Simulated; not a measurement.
System: Co, space group P6_3/mmc (No. 194).

The given structure:
```
CELL_PARAMETERS angstrom
2.45521 0.00000 0.00000
-1.22761 2.12628 0.00000
0.00000 0.00000 7.96484
ATOMIC_POSITIONS crystal
Co 0.00000 0.00000 0.00000
Co 0.33333 0.66667 0.25000
Co 0.00000 0.00000 0.50000
Co 0.66667 0.33333 0.75000
```

Displacement pattern for amplitude 1 (x, y, z for each atom, in the order of the cell):
```tsv
atom	x	y	z
Co1	0.00	0.00	1.00
Co2	0.00	0.00	-1.00
Co3	0.00	0.00	1.00
Co4	0.00	0.00	-1.00
```

How it was computed, with an electronic-structure code: a normal mode of the cell frozen into a crystal at growing amplitude, by plane-wave density functional theory with PAW datasets, free energies less that of the undisturbed cell, pressure positive in compression; scalar-relativistic. Level: PBEsol, collinear spin.

- wave cutoff: 420 eV
- k mesh: 24×24×6
- occupations: Gaussian
- smearing width: 0.15 eV
- k shift: (0, 0, 0) (mesh steps)
- start: relaxed

The points at mode amplitude −0.09, −0.03, 0.06 and 0.12 follow from computed ones by symmetry.

Predict the energy change, force along the mode, pressure and total moment against mode amplitude. The mode amplitude takes the values −0.120, −0.090, −0.060, −0.030, 0.000, 0.015, 0.030, 0.045, 0.060, 0.075, 0.090, 0.105, 0.120 Å.

The energy rises on both sides of the starting structure, which is therefore the lowest of these points. The energy change is 541.8 meV/cell at mode amplitude −0.120 Å and 541.8 meV/cell at 0.120 Å; the lowest computed point is at mode amplitude 0.000 Å (0.0 meV/cell), in a single well. The force along the mode falls from 10.4 eV/Å at mode amplitude −0.120 Å to −10.4 eV/Å at 0.120 Å, and changes sign near 0.000 Å. The pressure goes from 9.385 GPa at mode amplitude −0.120 Å to 9.385 GPa at 0.120 Å, not monotonically, with a low of 0.186 GPa at 0.000 Å.

```
mode amplitude, largest move (Å)  energy change (meV/cell)  force along the mode (eV/Å)  pressure (GPa)  total moment (μB/cell)
                          -0.120                     541.8                         10.4           9.385                   6.388
                          -0.090                     281.6                          7.0           5.272                   6.403
                          -0.060                     115.1                          4.2           2.415                   6.410
                          -0.030                      26.7                          1.8           0.739                   6.410
                           0.000                       0.0                          0.0           0.186                   6.408
                           0.015                       6.5                         -0.9           0.324                   6.409
                           0.030                      26.7                         -1.8           0.739                   6.410
                           0.045                      62.2                         -2.9           1.434                   6.411
                           0.060                     115.1                         -4.2           2.415                   6.410
                           0.075                     187.6                         -5.5           3.692                   6.407
                           0.090                     281.6                         -7.0           5.272                   6.403
                           0.105                     399.0                         -8.7           7.166                   6.396
                           0.120                     541.8                        -10.4           9.385                   6.388
```

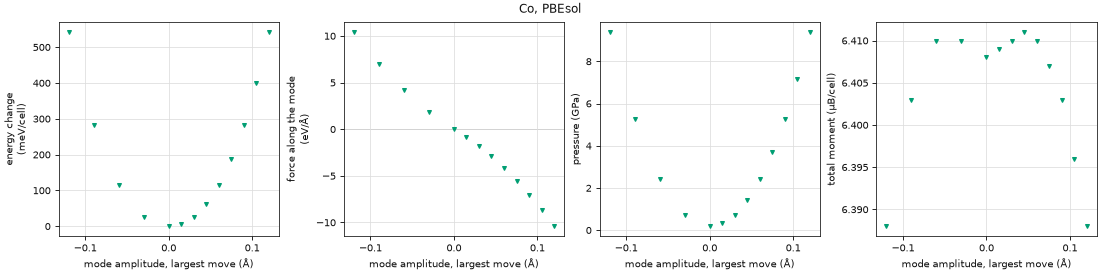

Limits of the calculation: state may not be the lowest.

Cost: 9 of the runs behind this (PBEsol single point; inputs of 4 atoms) needed 22 to 67 s of wall time each (median 24 s), on 1 to 2 threads of AMD EPYC 7R43 (Zen 3) or AMD EPYC 9R45 (Zen 5). Launch command of the longest: `dft run input.yaml --threads 1 --pin off --max-ram 2560MiB --backend cpu --events-out ev --progress --plain --runs-dir out`. The hosts were shared, and the program was a development build.
